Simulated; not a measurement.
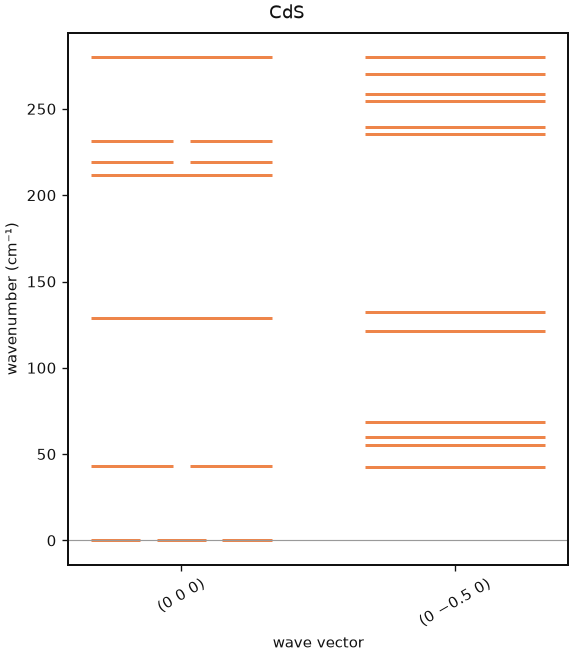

How it was computed, with an electronic-structure code: harmonic phonon frequencies at the irreducible points of a q mesh with atoms at rest in the given cell, q in fractions of the reciprocal cell vectors, no long-range term at q = 0, imaginary frequencies are negative, the first points where there are many; plane waves with PAW datasets. Level: PBE, no spin polarisation.

wave cutoff 420 eV; k mesh 12×12×4; occupations fixed; pressure 0 GPa; phonon method linear response; q mesh 2×2×1.

Starting cell:
```xyz
4
Lattice="4.1966 0.0000 0.0000 -2.0983 3.6343 0.0000 0.0000 0.0000 6.8283" Properties=species:S:1:pos:R:3 pbc="T T T"
Cd    0.0000    2.4229    0.0286
Cd    2.0983    1.2114    3.4427
S     0.0000    2.4229    2.6003
S     2.0983    1.2114    6.0144
```

Figure. Phonon frequencies at several wave vectors (in fractions of the reciprocal vectors of the given cell) for CdS, space group P6_3mc (No. 186). Imaginary frequencies are drawn as negative.

No frequency is imaginary, so the structure is stable to these displacements at the wave vectors computed. The highest mode among the wave vectors computed lies at 280.2 cm⁻¹, at (0 −0.5 0) (at the zone centre itself the field of polar modes is left out).

Limits of the calculation: response not fully shown to be converged on the k mesh.

Input file:
```
crystal:
  lattice:
    - [4.1965685436, 0.0, 0.0]
    - [-2.0982842718, 3.6343349675, 0.0]
    - [0.0, 0.0, 6.8282833047]
  atoms:
    - { symbol: Cd, position: [0.3333333333, 0.6666666667, 0.0041860677] }
    - { symbol: Cd, position: [0.6666666667, 0.3333333333, 0.5041860677] }
    - { symbol: S, position: [0.3333333333, 0.6666666667, 0.3808139223] }
    - { symbol: S, position: [0.6666666667, 0.3333333333, 0.8808139223] }
basis:
  ecutwfc: 420
kpoints:
  mp_grid: { grid: [12, 12, 4] }
hamiltonian:
  xc: pbe
scf:
  occupations: { method: fixed }
output:
  eigenvalues: true
phonons:
  method: dfpt
  dielectric: true
  rigid_motions: translations
  eigenvectors: true
  qmesh: [2, 2, 1]
  temperatures: { t_max: 1000, t_step: 100 }
  qpath:
    path:
      - [[0.0, 0.0, 0.0], [0.5, 0.0, 0.0], [0.33333333, 0.33333333, 0.0], [0.0, 0.0, 0.0], [0.0, 0.0, 0.5], [0.5, 0.0, 0.5], [0.33333333, 0.33333333, 0.5], [0.0, 0.0, 0.5]]
      - [[0.5, 0.0, 0.5], [0.5, 0.0, 0.0]]
      - [[0.33333333, 0.33333333, 0.5], [0.33333333, 0.33333333, 0.0]]
    npoints: 8
```

Launched with:
```bash
dft run input.yaml --threads 1 --pin off --max-ram 2560MiB --backend cpu --events-out ev --progress --plain --runs-dir out
```

Timing: a run of the PBE phonon calculation behind this took 40 min of wall time on one thread of Intel Xeon at 2.5 GHz (Skylake/Cascade Lake), with a peak memory of 2 GiB. The host was shared, so the time is rough. The program was a development build.
